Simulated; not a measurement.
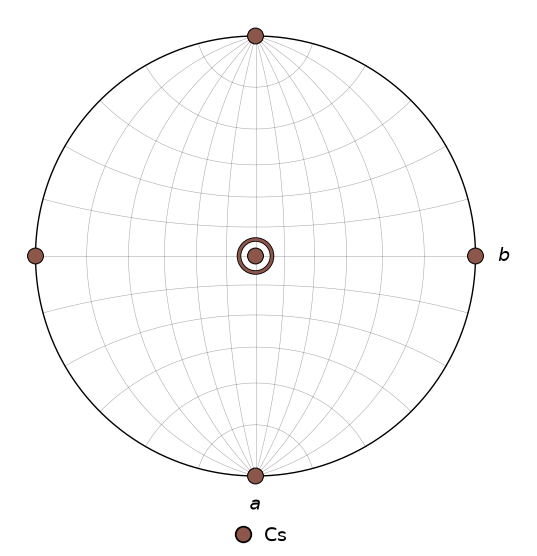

For CsCl, a calculation's input that goes back to an entry of the Crystallography Open Database (an earlier step may have relaxed or displaced it): directions from one chlorine atom at (1/2, 0, 0) to its bonded neighbours, in stereographic projection down c (filled: above the plane of the page or in it, open: below). The drawing is computed from the coordinates (standard cell, symmetry found to 0.002 Å).

Neighbours are counted up to 4.22 Å for Cs.

```cif
data_structure
_symmetry_space_group_name_H-M 'P 1'
_symmetry_Int_Tables_number 1
_cell_length_a 7.0753
_cell_length_b 7.0753
_cell_length_c 7.0753
_cell_angle_alpha 90.000
_cell_angle_beta 90.000
_cell_angle_gamma 90.000
_cell_volume 354.19
loop_
_atom_site_label
_atom_site_type_symbol
_atom_site_fract_x
_atom_site_fract_y
_atom_site_fract_z
_atom_site_occupancy
Cs1 Cs 0.00000 0.00000 0.00000 1
Cl1 Cl 0.50000 0.00000 0.00000 1
Cs2 Cs 0.00000 0.50000 0.50000 1
Cl2 Cl 0.50000 0.50000 0.50000 1
Cs3 Cs 0.50000 0.00000 0.50000 1
Cl3 Cl 0.00000 0.00000 0.50000 1
Cs4 Cs 0.50000 0.50000 0.00000 1
Cl4 Cl 0.00000 0.50000 0.00000 1
```

### How many neighbours are there, and at what angles?

6: 6 Cs at 3.54 Å. Angles between bonds: 90° (12×), 180° (3×).

### What is the site's symmetry in the crystal?

Point group m-3m (Oh), order 48: three fourfold axes, four threefold axes, six twofold axes, nine mirror planes, an inversion centre. In Fm-3m (No. 225) this is Wyckoff position 4b.

Timing: the PBE single point behind this (2 atoms in its input) took 28 s of wall time on one thread of AMD EPYC (Zen 3), with a peak memory of 0.37 GiB. Launch command: `dft run input.yaml --threads 1 --pin off --max-ram 2560MiB --backend cpu --events-out ev --progress --plain --runs-dir out`. The host was shared, so the time is rough. The program was a development build.
